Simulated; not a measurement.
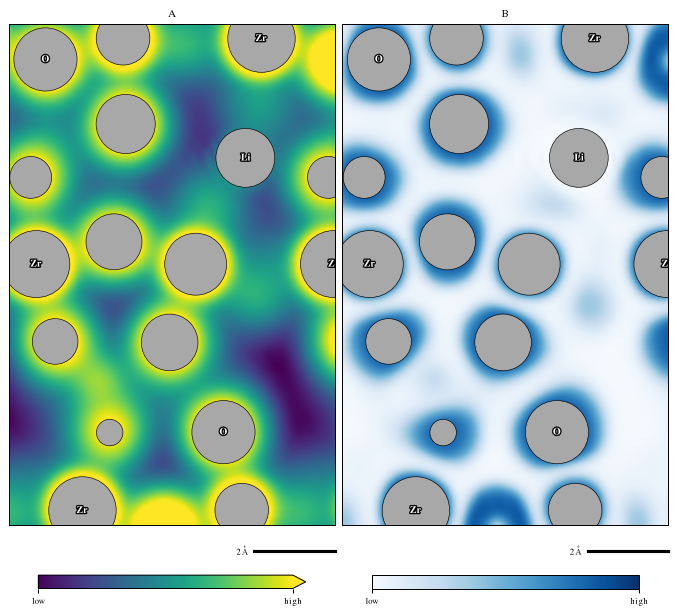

LiZr8O16 (cell with a defect): 2 fields on the (110) plane of the calculation cell, with unlabelled colour scales. Grey discs cover the atomic cores.

The SCF solution may not be the lowest one; the program warned that a starting moment wasn't kept; spin-polarised, but the moments vanished.

Level of theory: DFT PBE, scalar-relativistic, plane waves, PAW.

Q: Match the panels to the quantities (electron localisation function and valence pseudo-density).

A: Panel A: valence pseudo-density. Panel B: electron localisation function.

A run of the PBE relaxation behind this (25 atoms in its input) took 4 min on 8 threads of Arm Neoverse V2, with a peak memory of 1.5 GiB. The host was shared, so the time is rough. The program was a development build.
